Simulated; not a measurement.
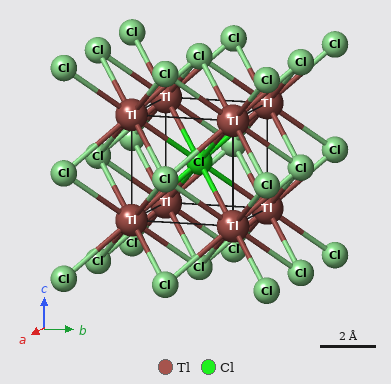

The figure gives a ball-and-stick picture of the atoms, viewed slightly off an axis. The wireframe shows the conventional unit cell. Periodic images bonded to atoms of the box are shown as well, in fainter colours. Cell: a = 3.92 Å, b = 3.92 Å, c = 3.92 Å, α = 90.00°, β = 90.00°, γ = 90.00°.

Source of the structure: a structure as deposited in the Crystallography Open Database. Earlier steps of the study may have refined or changed the cell and positions. The program was used for an electronic-structure calculation on it.

### What can be read from this drawing?

The solid is TlCl. The space group is Pm-3m (No. 221); the lattice is primitive cubic. This arrangement goes by the name caesium chloride (CsCl, B2) type. The cell has 2 atoms, namely 1 Tl, 1 Cl. Around each Tl lie eight Cl in a cubic arrangement at about 3.4 Å. Cl is linked to eight Tl in a cubic arrangement at about 3.4 Å. The bonds build a three-dimensional framework.

The calculation used DFT PBE+D3(BJ), scalar-relativistic, plane waves, PAW, with a cutoff energy of 420 eV, 8×8×8 k-mesh, Gaussian smearing of 0.02 eV, no spin polarisation.

### Classify it as metallic or gapped, with the value.

A semiconductor at this level, with a gap of 2.23 eV, direct.

### Give the Bader charge of each element.

Tl +0.72 e; Cl -0.72 e.

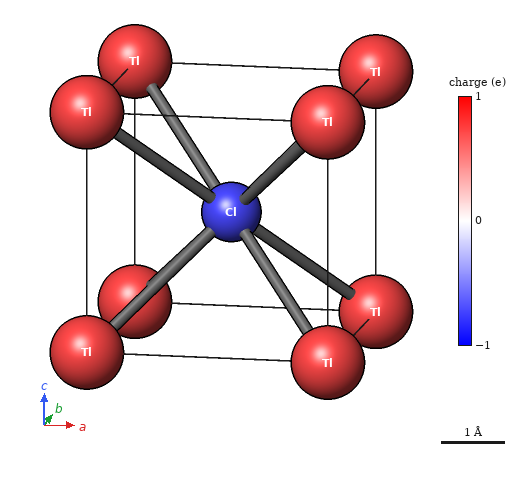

The atoms coloured by those charges. The run's cell of 2 atoms is drawn.

### Is the structure relaxed at this level of theory?

Yes. All forces vanish to within 0.01 eV/Å. The pressure is 0.0 GPa, close to zero.

Cost: a run of the PBE+D3(BJ) single point behind this (2 atoms in its input) needed 18 s of wall time on one thread of Arm Neoverse V1. The command was `dft run input.yaml --threads 1 --pin off --max-ram 2560MiB --backend cpu --events-out ev --progress --plain --runs-dir out`. The host was shared, so the time is rough. The program was a development build.
